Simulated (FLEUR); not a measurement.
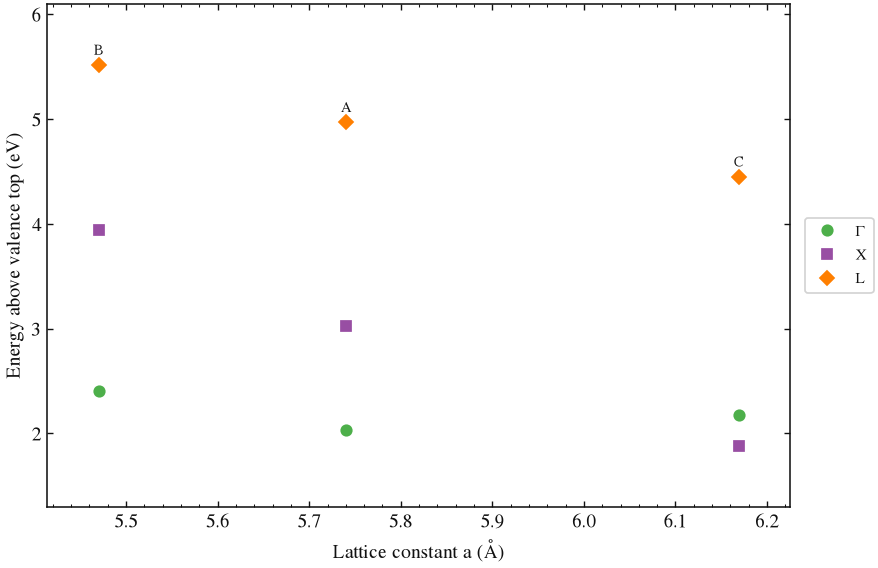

Lowest conduction level at each named k point, counted from the valence-band top at L, for three rocksalt crystals against the lattice constant, each in its database cell. All by FLEUR with HSE06, without spin-orbit coupling, no moments; potentials: all-electron.

> Which letter is which compound? They are AgI, AgBr and AgCl.

A is AgBr; B is AgCl; C is AgI.

> How does the value at Γ change from Cl to I?

AgCl 2.40, AgBr 2.03 and AgI 2.17 eV: it doesn't move in one direction down the group.

> With the valence top at L, which of these have their lowest conduction level there too?

Not one of them; AgCl has it at Γ, AgBr has it at Γ and AgI has it at X.

```csv
compound,a (Å),k mesh,Γ (eV),X (eV),L (eV)
AgCl,5.470,4×4×4,2.40,3.94,5.52
AgBr,5.740,4×4×4,2.03,3.03,4.97
AgI,6.169,4×4×4,2.17,1.88,4.45
```

The k mesh is coarse, so the values aren't converged, least of all with exact exchange. Core states are solved in the semilocal potential. Spin-orbit coupling is left out, which matters for I and Br. The usual form of AgI is wurtzite or zincblende. The cells are as the databases list them, so they lie at different pressures for this functional.

Time and hardware: 3 timed runs behind this (HSE06 single point; inputs of 2 atoms) took 12 to 31 min of wall time each, on 2 threads of AMD EPYC 7R13 (Zen 3) or AMD EPYC 7R43 (Zen 3). Launch command: `inpgen -f crystal.txt -profile fastHighL; OMP_NUM_THREADS=2 fleur -warn_only`. The hosts were shared with other jobs, which can slow a run.
